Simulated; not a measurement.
CuPd: several calculations on one system

Part 1: Vibrations

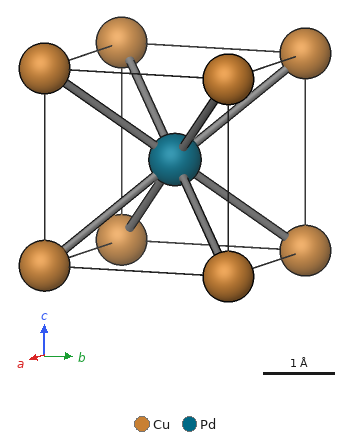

Normal modes of crystalline CuPd relaxed at 25 GPa, at the zone centre. A ball-and-stick model of the cell of the calculation, seen slightly off an axis.

These are results of an electronic-structure code, DFT LDA, scalar-relativistic, plane waves, PAW, not measurements. Set-up: plane-wave cutoff 420 eV; k-point mesh 14 × 14 × 14; occupations fermi dirac; smearing width 0.15 eV; target pressure 25 GPa; no spin polarisation.

The frequencies depend somewhat on the k-mesh and the smearing.

> Give the spectrum at this point.

The calculation's cell holds 2 atoms, so there are 3 optical modes, in 1 level. The optical modes span T₁u. No level is unstable.

```
level  symmetry  frequency (cm⁻¹)         activity
    1       T₁u               282  infrared-active
```

In this calculation the crystal has no gap, so free carriers would screen its infrared response.

The displacement patterns (one member of each degenerate set):

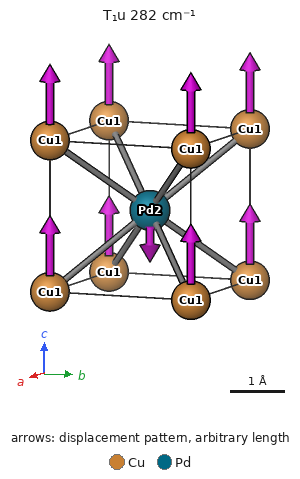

Part 2: One mode

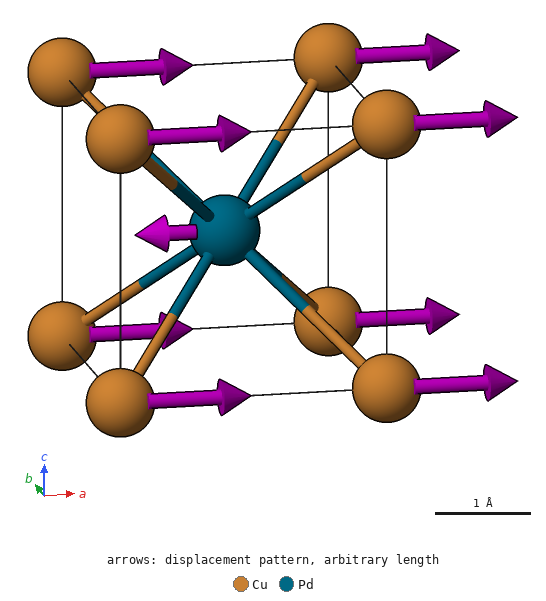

One vibrational mode of solid CuPd relaxed at 8 GPa at the zone centre. The purple arrows give the relative displacements of the atoms. The picture is a ball-and-stick view of the cell of the calculation, seen slightly off an axis.

These are results of DFT LDA, scalar-relativistic, plane waves, PAW, not measurements. (plane-wave cutoff 420 eV; k-point mesh 14 × 14 × 14; occupations fermi dirac; smearing width 0.15 eV; target pressure 8 GPa; no spin polarisation)

The frequencies depend somewhat on the k-mesh and the smearing.

### Describe the mode and give its frequency.

This is the T₁u mode (triply degenerate; one member of the set is drawn) at 250 cm⁻¹, the only optical level, infrared-active by symmetry. The Cu sublattice moves against the Pd sublattice, along a; the kinetic energy is shared as Cu 63 %, Pd 37 %. In this calculation the crystal has no gap, so free carriers would screen its infrared response.

Part 3: One mode

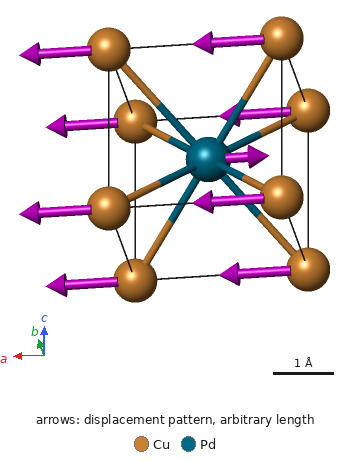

One vibrational mode of a crystal of CuPd at 1.02 times its rest volume at the zone centre. The purple arrows are the displacements of the atoms (eigenvector over the root of the mass), of arbitrary overall length and sign. A ball-and-stick model of the cell of the calculation, seen from a free direction.

These are results of DFT LDA, scalar-relativistic, plane waves, PAW, not measurements.

The input:
```yaml
crystal:
  lattice:
    - [2.9498490107, 0.0, 0.0]
    - [0.0, 2.9498490107, 0.0]
    - [0.0, 0.0, 2.9498490107]
  atoms:
    - { symbol: Cu, position: [0.0, 0.0, 0.0] }
    - { symbol: Pd, position: [0.5, 0.5, 0.5] }
basis:
  ecutwfc: 420
kpoints:
  mp_grid: { grid: [14, 14, 14] }
hamiltonian:
  xc: lda
scf:
  occupations: { method: fermi_dirac, width: 0.15 }
output:
  eigenvalues: true
phonons:
  method: dfpt
  eigenvectors: true
```

Command:
```bash
dft run input.yaml --threads 1 --pin off --max-ram 3072MiB --backend cpu --events-out ev --progress --plain --runs-dir out
```

The frequencies depend somewhat on the k-mesh and the smearing.

Describe the mode and give its frequency.

Answer. This is the T₁u mode (triply degenerate; one member of the set is drawn) at 222 cm⁻¹, the only optical level, infrared-active by symmetry. The Cu sublattice moves against the Pd sublattice, along a; the kinetic energy is shared as Cu 63 %, Pd 37 %. In this calculation the crystal has no gap, so free carriers would screen its infrared response.

Part 4: Softest mode

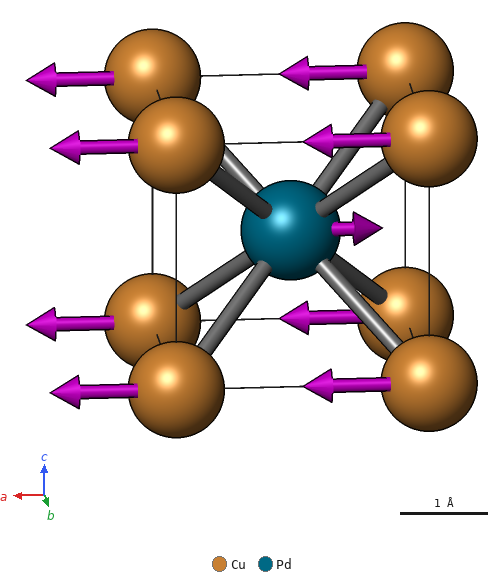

The lowest optical mode of solid CuPd, space group Pm-3m (No. 221), at the zone centre. Displacements are drawn as purple arrows; their common scale and sign are arbitrary. The picture is a ball-and-stick view of the cell of the calculation, seen from a free direction.

All numbers below come from DFT LDA, scalar-relativistic, plane waves, PAW.

The input:
```yaml
crystal:
  lattice:
    - [2.9304415474, 0.0, 0.0]
    - [0.0, 2.9304415474, 0.0]
    - [0.0, 0.0, 2.9304415474]
  atoms:
    - { symbol: Cu, position: [0.0, 0.0, 0.0] }
    - { symbol: Pd, position: [0.5, 0.5, 0.5] }
basis:
  ecutwfc: 420
kpoints:
  mp_grid: { grid: [14, 14, 14] }
hamiltonian:
  xc: lda
scf:
  occupations: { method: fermi_dirac, width: 0.15 }
output:
  eigenvalues: true
phonons:
  method: dfpt
  eigenvectors: true
```

Launched with:
```bash
dft run input.yaml --threads 1 --pin off --max-ram 3072MiB --backend cpu --events-out ev --progress --plain --runs-dir out
```

The frequencies depend somewhat on the k-mesh and the smearing.

Is this crystal at a minimum with respect to the drawn distortion?

Yes: this softest mode has a real frequency, and so have all others here. That speaks for this wave vector alone: the rest of the zone isn't judged here. This is the T₁u mode (triply degenerate; one member of the set is drawn) at 232 cm⁻¹, the only optical level, infrared-active by symmetry. The Cu sublattice moves against the Pd sublattice, along a; the kinetic energy is shared as Cu 63 %, Pd 37 %. In this calculation the crystal has no gap, so free carriers would screen its infrared response.

Part 5: Softest mode

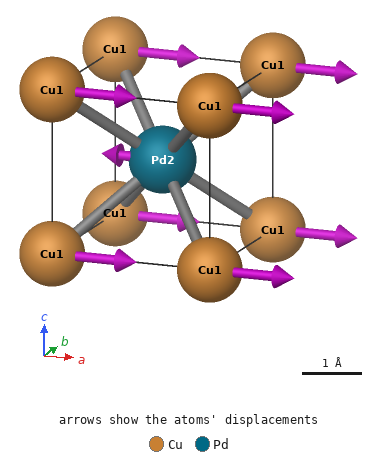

The lowest optical mode of solid CuPd at 0.98 times its rest volume, space group Pm-3m (No. 221), at the zone centre. Displacements are drawn as purple arrows; their common scale and sign are arbitrary. Style: ball-and-stick. Shown: the cell of the calculation, slightly off an axis.

These are results of DFT LDA, scalar-relativistic, plane waves, PAW, not measurements. Set-up: plane-wave cutoff 420 eV; k-point mesh 14 × 14 × 14; occupations fermi dirac; smearing width 0.15 eV; no spin polarisation.

The frequencies depend somewhat on the k-mesh and the smearing.

### Is the structure stable against all modes at this point?

Yes: this softest mode has a real frequency, and so have all others here. That speaks for this wave vector alone: the rest of the zone isn't judged here. This is the T₁u mode (triply degenerate; one member of the set is drawn) at 242 cm⁻¹, the only optical level, infrared-active by symmetry. The Cu sublattice moves against the Pd sublattice, along a; the kinetic energy is shared as Cu 63 %, Pd 37 %. In this calculation the crystal has no gap, so free carriers would screen its infrared response.

Time and hardware: 5 timed runs behind this (LDA phonon) needed 44 to 48 s of wall time each (median 48 s), on one thread of Arm Neoverse V1. The hosts were shared, so the times are rough. The program was a development build.
